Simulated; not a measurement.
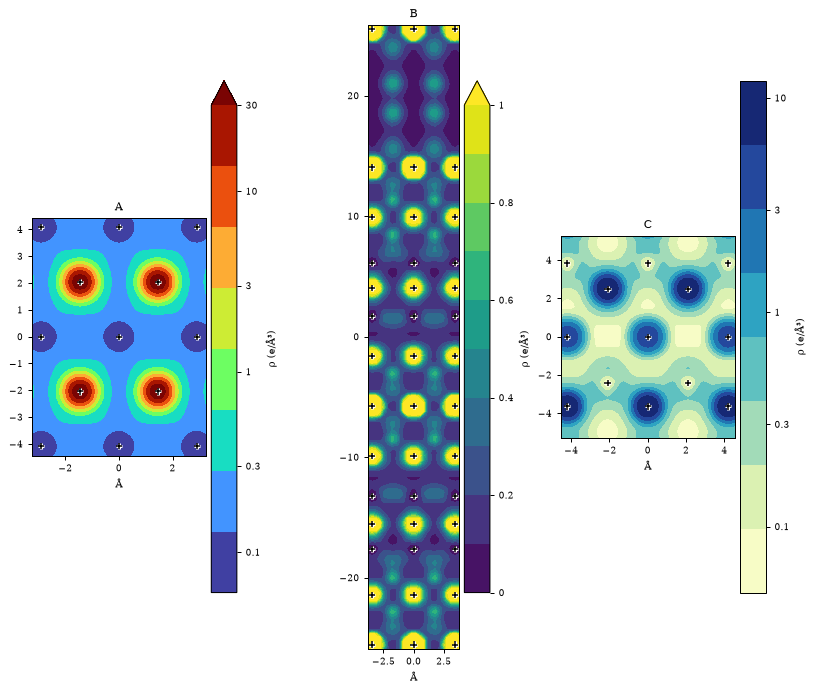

The valence pseudo-density of 3 systems, each on a plane through atoms (crosses mark nuclei in the plane).

Theory: DFT PBE, scalar-relativistic, plane waves, PAW.

System 1: AlNi, the (11̄0) plane of the standardised cell. Space group P4/mmm; a cell that goes back to a database of computed crystals (as listed there, or changed since), not necessarily the ambient phase; computed without spin polarisation.

```
Al Ni
1.0
     2.04281   -2.04281    0.00000
     2.04281    2.04281    0.00000
     0.00000    0.00000    2.90114
Al Ni
1 1
Direct
  0.00000 0.00000 0.00000
  0.50000 0.50000 0.50000
```

System 2: YSi2Pt2, the (100) plane of the conventional cell. Space group P4/nmm; a cell that goes back to a database of computed crystals (as listed there, or changed since), not necessarily the ambient phase.

```
CELL_PARAMETERS angstrom
4.20329 0.00000 0.00000
0.00000 4.20329 0.00000
0.00000 0.00000 9.86392
ATOMIC_POSITIONS crystal
Y 0.00000 0.50000 0.25436
Y 0.50000 0.00000 0.74564
Si 0.00000 0.00000 0.50000
Si 0.50000 0.50000 0.50000
Si 0.00000 0.50000 0.86631
Si 0.50000 0.00000 0.13369
Pt 0.00000 0.00000 0.00000
Pt 0.50000 0.50000 0.00000
Pt 0.00000 0.50000 0.62367
Pt 0.50000 0.00000 0.37633
```

System 3: Hf3Al4C6, the (100) plane of the conventional cell. Space group R-3m; a structure from a database of computed crystals, not necessarily the ambient phase; changed on purpose from its base cell (strained, and its atoms moved where the space group lets them); not relaxed (largest force 0.9 eV/Å); computed pressure about −16 GPa in this cell.

```cif
data_structure
_symmetry_space_group_name_H-M 'P 1'
_symmetry_Int_Tables_number 1
_cell_length_a 3.4274
_cell_length_b 3.4274
_cell_length_c 51.0935
_cell_angle_alpha 90.000
_cell_angle_beta 90.000
_cell_angle_gamma 120.000
_cell_volume 519.79
loop_
_atom_site_label
_atom_site_type_symbol
_atom_site_fract_x
_atom_site_fract_y
_atom_site_fract_z
_atom_site_occupancy
Hf1 Hf 0.33333 0.66667 0.27923 1
Hf2 Hf 0.00000 0.00000 0.61256 1
Hf3 Hf 0.66667 0.33333 0.94590 1
Hf4 Hf 0.33333 0.66667 0.05410 1
Hf5 Hf 0.00000 0.00000 0.38744 1
Hf6 Hf 0.66667 0.33333 0.72077 1
Hf7 Hf 0.00000 0.00000 0.00000 1
Hf8 Hf 0.66667 0.33333 0.33333 1
Hf9 Hf 0.33333 0.66667 0.66667 1
Al1 Al 0.00000 0.00000 0.23241 1
Al2 Al 0.66667 0.33333 0.56574 1
Al3 Al 0.33333 0.66667 0.89908 1
Al4 Al 0.66667 0.33333 0.18684 1
Al5 Al 0.33333 0.66667 0.52018 1
Al6 Al 0.00000 0.00000 0.85351 1
Al7 Al 0.66667 0.33333 0.10092 1
Al8 Al 0.33333 0.66667 0.43426 1
Al9 Al 0.00000 0.00000 0.76759 1
Al10 Al 0.00000 0.00000 0.14649 1
Al11 Al 0.66667 0.33333 0.47982 1
Al12 Al 0.33333 0.66667 0.81316 1
C1 C 0.00000 0.00000 0.30639 1
C2 C 0.66667 0.33333 0.63972 1
C3 C 0.33333 0.66667 0.97305 1
C4 C 0.00000 0.00000 0.19197 1
C5 C 0.66667 0.33333 0.52530 1
C6 C 0.33333 0.66667 0.85863 1
C7 C 0.00000 0.00000 0.08155 1
C8 C 0.66667 0.33333 0.41488 1
C9 C 0.33333 0.66667 0.74821 1
C10 C 0.66667 0.33333 0.02695 1
C11 C 0.33333 0.66667 0.36028 1
C12 C 0.00000 0.00000 0.69361 1
C13 C 0.66667 0.33333 0.25179 1
C14 C 0.33333 0.66667 0.58512 1
C15 C 0.00000 0.00000 0.91845 1
C16 C 0.66667 0.33333 0.14137 1
C17 C 0.33333 0.66667 0.47470 1
C18 C 0.00000 0.00000 0.80803 1
```

**Match each panel to its system.**

Panel A is system 1, AlNi: the plane holds Al and Ni. Al–Ni (2.51 Å): the density is about 0.29 e/Å³ at the midpoint. Panel B is system 3, Hf3Al4C6: the plane holds Hf, Al and C. Al–C (2.07 Å): ρ at the midpoint is about 0.52 e/Å³. Panel C is system 2, YSi2Pt2: the plane holds Y, Si and Pt. Y–Si (3.21 Å): the density is about 0.13 e/Å³ at the midpoint.

Wall times: PBE single point (2 runs, 2 to 13 atoms), 38 to 79 s each on 1 to 2 threads; PBE cell relaxation (10 atoms), 2.2 min on 2 threads. They ran on various AMD EPYC, Arm Neoverse and Intel Xeon processors. Launch command of the longest: `dft run input.yaml --threads 2 --pin off --max-ram 5120MiB --backend cpu --events-out ev --progress --plain --runs-dir out`. The times give a sense of scale, and aren't a controlled comparison. The hosts were shared with other jobs. The program was a development build.
